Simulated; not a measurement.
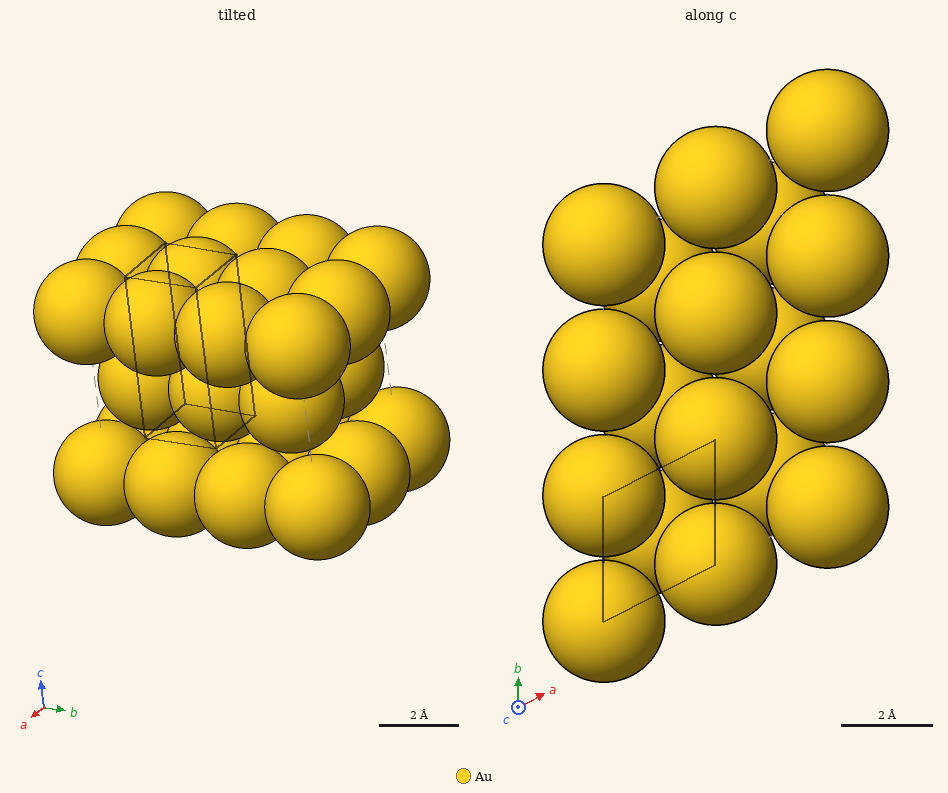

This space-filling model is shown slightly off an axis and along the c axis. The picture spans 2×3×1 cells, one simulation cell being drawn with solid lines.

The program read this input:
```yaml
crystal:
  lattice:
    - [0.0, -2.0419343851, -2.0419343851]
    - [-2.0419343851, 0.0, -2.0419343851]
    - [2.0419343851, 2.0419343851, -4.0838687702]
  atoms:
    - { symbol: Au, position: [0.4964656659, 0.4964656659, 0.5106030024] }
    - { symbol: Au, position: [0.0035343341, 0.0035343341, -0.0106030024] }
basis:
  ecutwfc: 420
kpoints:
  mp_grid: { grid: [24, 24, 24] }
hamiltonian:
  xc: pbesol
scf:
  occupations: { method: gaussian, width: 0.15 }
output:
  forces: true
  stress: true
  eigenvalues: true
  write_density: true
  write_potential: true
  elf: true
  volumetric_format: npy
```
Run as:
```sh
dft run input.yaml --threads 2 --pin off --max-ram 5120MiB --backend cpu --events-out ev --progress --plain --runs-dir out
```

Computed with an electronic-structure code, DFT PBEsol, scalar-relativistic, plane waves, PAW. Settings: 420 eV cutoff, a 24×24×24 sampling of the Brillouin zone, Gaussian smearing of 0.15 eV, no spin polarisation.

Predict the gap.

No gap: in this calculation bands cross the Fermi level.

What pressure does the calculation give for this cell?

The computed pressure is 0.9 GPa (compressed: it would expand).

Origin of the cell: a measured structure from the Crystallography Open Database. The cell was then strained or its atoms displaced on purpose. A calculation with the program used it as input.

At this level of theory the run's own cell isn't at rest (forces up to 0.9 eV/Å), so its distances can differ from those at equilibrium, the more so the softer the solid.

Timing: the PBEsol single point behind this (2 atoms in its input) took 56 s (wall time) on 2 threads of AMD EPYC (Zen 3), with a peak memory of 0.95 GiB. The host was shared with other jobs. The program was a development build.
